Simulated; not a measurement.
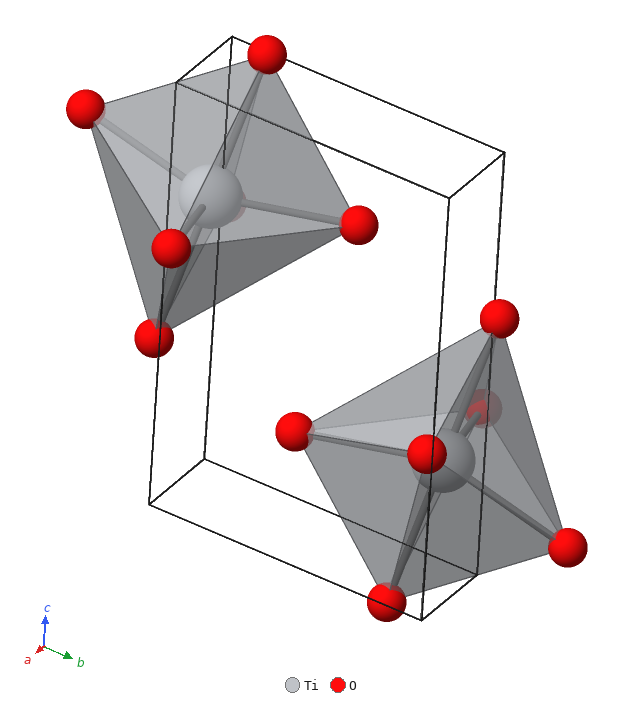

Polyhedral representation of a periodic structure, projected slightly off an axis. One simulation cell is framed, with atoms on its boundary repeated. A few atoms beyond the faces are included.

The input:
```yaml
crystal:
  lattice:
    - [2.6712058821, -2.6953222408, -0.0199768312]
    - [2.6712058821, 2.6953222408, -0.0199768312]
    - [-2.6352899207, 0.0, 4.8119333394]
  atoms:
    - { symbol: Ti, position: [0.1250075053, 0.8749924947, 0.25] }
    - { symbol: Ti, position: [0.8749924947, 0.1250075053, 0.75] }
    - { symbol: O, position: [0.3322533902, 0.0822599383, 0.6645088197] }
    - { symbol: O, position: [0.6677466098, 0.9177400617, 0.3354911803] }
    - { symbol: O, position: [0.9177400617, 0.6677466098, 0.8354911803] }
    - { symbol: O, position: [0.0822599383, 0.3322533902, 0.1645088197] }
kpoints:
  mp_grid: { grid: [8, 8, 8] }
  band_path:
    path:
      - [0.0, 0.0, 0.0]
      - [0.5, 0.4999999749, -0.4999852153]
      - [0.5, 0.4999999749, -0.2499852153]
      - [0.5, -2.51e-08, 7.3986e-06]
      - [0.0, 0.0, 0.4999999999]
      - [0.422316477, -2.12e-08, 0.2888480106]
      - [0.577683523, -2.9e-08, -0.2888332133]
      - [0.577683523, 0.422316448, -0.4999852133]
      - [0.422316477, 0.4223164558, 0.0776960106]
      - [0.0, 0.0, 0.3]
      - [0.432292, -0.432292, 0.0]
    npoints: 1
hamiltonian:
  xc: r2scan
scf:
  occupations: { method: fixed }
  n_extra_bands: 5
output:
  forces: true
  stress: true
  eigenvalues: true
  write_density: true
  write_potential: true
  elf: true
  volumetric_format: npy
```
Run as:
```sh
dft run input.yaml --threads 4 --pin off --max-ram 4608MiB --backend cpu --events-out ev --progress --plain --runs-dir out
```

All computed values are from the program, DFT, r2SCAN, plane waves, PAW. Settings: wavefunction cutoff 500 eV, 8×8×8 k-mesh, no spin polarisation.

Does it come out as a metal, or with a gap?

A semiconductor at this level, with a gap of 2.50 eV, indirect; the smallest direct gap is 2.82 eV.

Give the pressure and its sign.

The computed pressure is -2.0 GPa (stretched: it would shrink). The stress isn't hydrostatic: its largest component is 2.9 GPa in size.

Its origin is a structure listed in the Materials Project. The cell was then strained or its atoms displaced on purpose. It went into a calculation with the program.

The r2SCAN single point behind this (6 atoms in its input) needed 16 s of wall time on 4 threads of Arm Neoverse V2, with a peak memory of 0.72 GiB. The host was shared, so the time is rough. The program was a development build.
